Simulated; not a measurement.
System: ZnCd3S4.

```
Zn Cd S
1.0
     5.75317    0.00000    0.00000
     0.00000    5.75317    0.00000
     0.00000    0.00000    5.75317
Zn Cd S
1 3 4
Cartesian
  0.0000 0.0000 0.0000
  0.0000 2.8766 2.8766
  2.8766 2.8766 0.0000
  2.8766 0.0000 2.8766
  4.3927 4.3927 1.3605
  4.3927 1.3605 4.3927
  1.3605 4.3927 4.3927
  1.3605 1.3605 1.3605
```

Space group P-43m; a structure from a database of computed crystals, not necessarily the ambient phase; started from the database structure prototype, which need not be the ambient phase.

The calculation used an electronic-structure code, DFT, HSE06, plane waves, PAW.

Q: Predict the valence pseudo-density and electron localisation function between the atoms.

A: Zn–S (2.36 Å): ρ at the midpoint is about 0.49 e/Å³; the ELF peaks at about 0.90 in the valence shell of S, 0.8 Å from its nucleus, and is about 0.55 at the midpoint.
Cd–S (2.54 Å): ρ at the midpoint is about 0.41 e/Å³; the ELF peaks at about 0.90 in the valence shell of S, 0.8 Å from its nucleus, and is about 0.35 at the midpoint.

Q: Metal or insulator at this level of theory?

A: It is gapped, with a Kohn–Sham gap of 2.3 eV on the k-point mesh (the band edges may lie off the mesh, which would make the gap smaller).

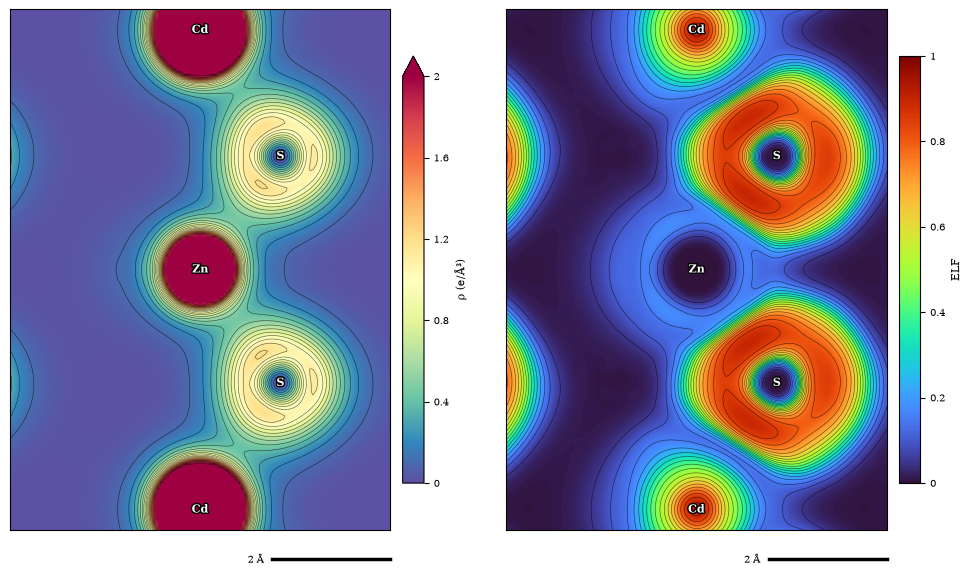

Computed valence pseudo-density and electron localisation function on the (011̄) plane of the conventional cell, in this order. 

Core electrons are frozen (PAW), and the valence fields are smoothed inside the atomic spheres.

Cost: the HSE06 single point behind this (8 atoms in its input) took 1.8 min (wall time) on 4 threads of Arm Neoverse V2, with a peak memory of 3.6 GiB. The command was `dft run input.yaml --threads 4 --pin off --max-ram 5529MiB --backend cpu --events-out ev --progress --plain --runs-dir out`. The host was shared with other jobs. The program was a development build.
